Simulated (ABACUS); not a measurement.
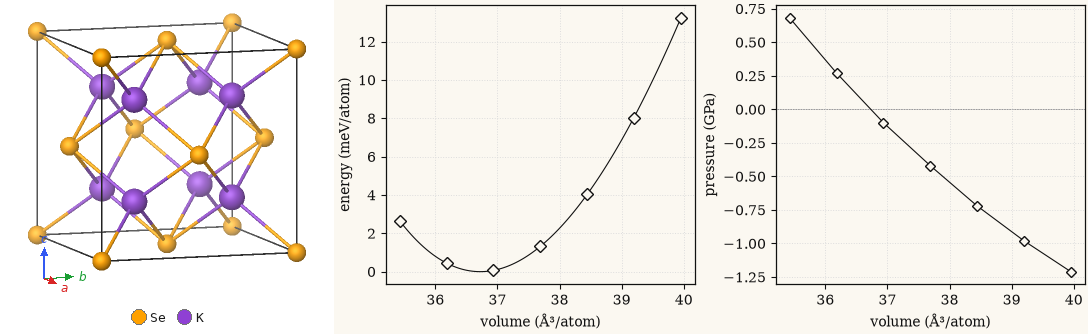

Plotted: energy and pressure against volume for K₂Se, space group Fm-3m (No. 225). The conventional cell is drawn beside the plot.

Cell as given: a = 5.428 Å, b = 5.428 Å, c = 5.428 Å, α = 60.00°, β = 60.00°, γ = 60.00°; 3 atoms.

Calculation (ABACUS 3.10.1): DFT in plane waves or numerical atomic orbitals with pseudopotentials, no spin polarisation; energies at scaled volumes of the given cell, shape and fractions fixed, counted from the fit's minimum, third-order Birch-Murnaghan fit. Level: PBEsol.

k mesh 6×6×6; occupations Fermi–Dirac; smearing width 0.05 eV; potentials PseudoDojo NC SR 0.4.1 PBEsol standard; wave cutoff 1184 eV; density cutoff 4735 eV; program settings basis pw.

Tabulate the plotted points.

```csv
volume (Å³/atom),energy (meV/atom),pressure (GPa)
35.43,2.64,0.68
36.18,0.44,0.27
36.94,0.07,-0.10
37.69,1.32,-0.42
38.44,4.03,-0.72
39.20,8.04,-0.98
39.95,13.22,-1.21
```

Cost: 8 timed runs behind this (PBEsol equation of state; inputs of 3 atoms) needed 9.7 to 97 s of wall time each (median 15 s), on 4 MPI ranks of AMD EPYC 9R45 (Zen 5). Launch command: `OMP_NUM_THREADS=1 mpirun -np 4 abacus > log`. The hosts were shared with other jobs.
